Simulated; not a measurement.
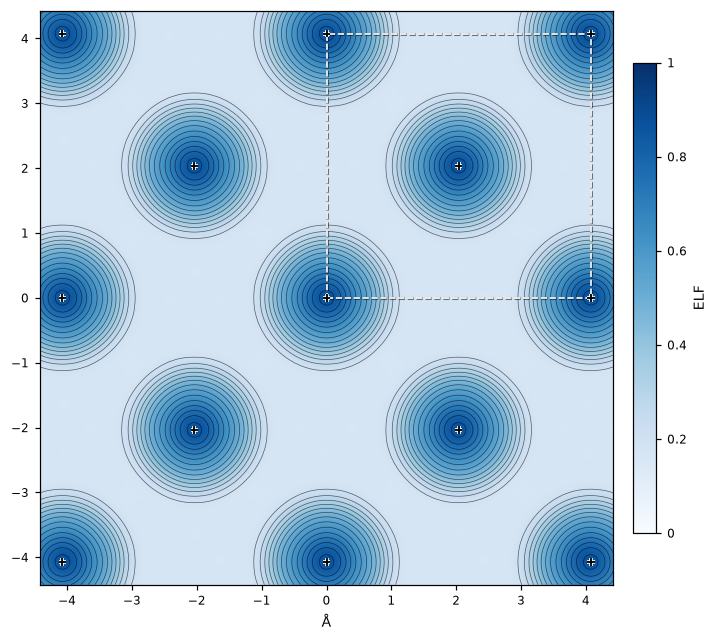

The ELF on a plane through atoms (crosses mark nuclei in the plane).

Method: DFT PBE+D3(BJ), scalar-relativistic, plane waves, PAW.

Candidates:
A. Ag, a = 4.07 Å, b = 4.07 Å, c = 4.07 Å, α = 90.00°, β = 90.00°, γ = 90.00°. Space group Fm-3m; computed without spin polarisation.
B. Te, a = 4.32 Å, b = 4.32 Å, c = 5.97 Å, α = 90.00°, β = 90.00°, γ = 120.00°. Space group P3₁21.
C. TaGe2, a = 4.94 Å, b = 4.94 Å, c = 6.74 Å, α = 90.00°, β = 90.00°, γ = 120.00°. Space group P6₂22; computed without spin polarisation.

**Which candidate gave the map?**

Candidate A: Ag on the (010) plane of the conventional cell, which holds Ag. Ag–Ag (2.88 Å): the ELF is about 0.15 at the midpoint: no localised pair shows between them.

Cost: 3 timed runs behind this (PBE+D3(BJ) cell relaxation) took 2.3 to 23 s of wall time each, on 2 to 4 threads of AMD EPYC 9R45 (Zen 5) or Intel Xeon Platinum 8488C (Sapphire Rapids). The hosts were shared, so the times are rough. The program was a development build.
